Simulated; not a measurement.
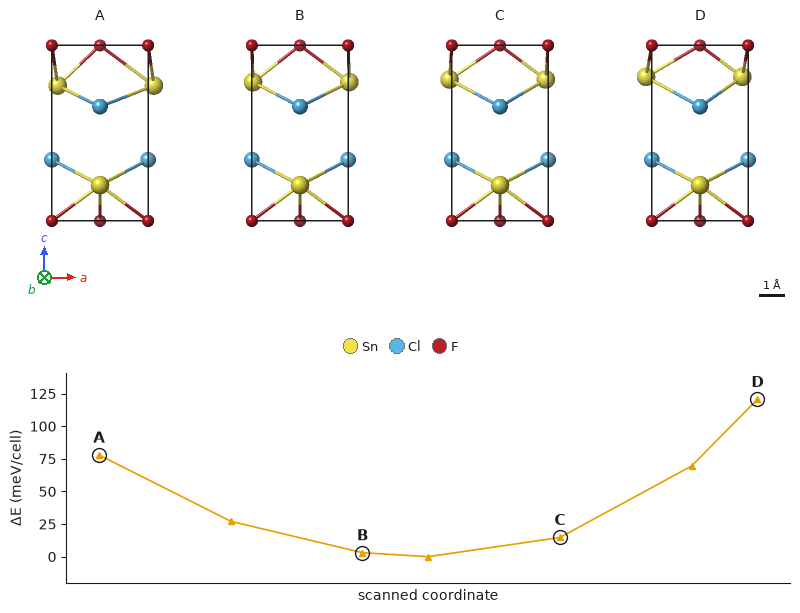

A scan of solid SnClF (P4/nmm) along one coordinate. The picture is a ball-and-stick view of the cell of the calculation, seen along the b axis.

The calculation used DFT PBEsol, scalar-relativistic, plane waves, PAW. Set-up: plane-wave cutoff 420 eV; k-point mesh 8 × 8 × 4; occupations gaussian; smearing width 0.05 eV; no spin polarisation. Energies (free energies at the smearing named) are counted from the relaxed crystal.

Question: Which coordinate changes from frame to frame?

Answer: A Sn atom (one in each cell of 6 atoms) is moved towards the nearest copy of atom 5 (F) at 2.475 Å, all else fixed. In the frames the displacement is −0.30 Å (A), −0.06 Å (B), 0.12 Å (C), 0.30 Å (D). The lowest computed point lies at the displacement 0.00 Å (0.0 meV/cell). At the ends of the scan the energy is 77.9 meV/cell (−0.30 Å) and 120.5 meV/cell (0.30 Å). The well is lopsided: at ±0.30 Å the energy is 1.5 times higher on the positive side. At the highest point the shortest interatomic distance is 2.17 Å, against 2.48 Å in the reference. The distortion takes the space group from P4/nmm to Pm.

Run times: 7 of the runs behind this (PBEsol single point; inputs of 6 atoms) took 26 to 56 s of wall time each (median 52 s), on one thread of Intel Xeon at 2.5 GHz (Skylake/Cascade Lake). The hosts were shared, so the times are rough. The program was a development build.
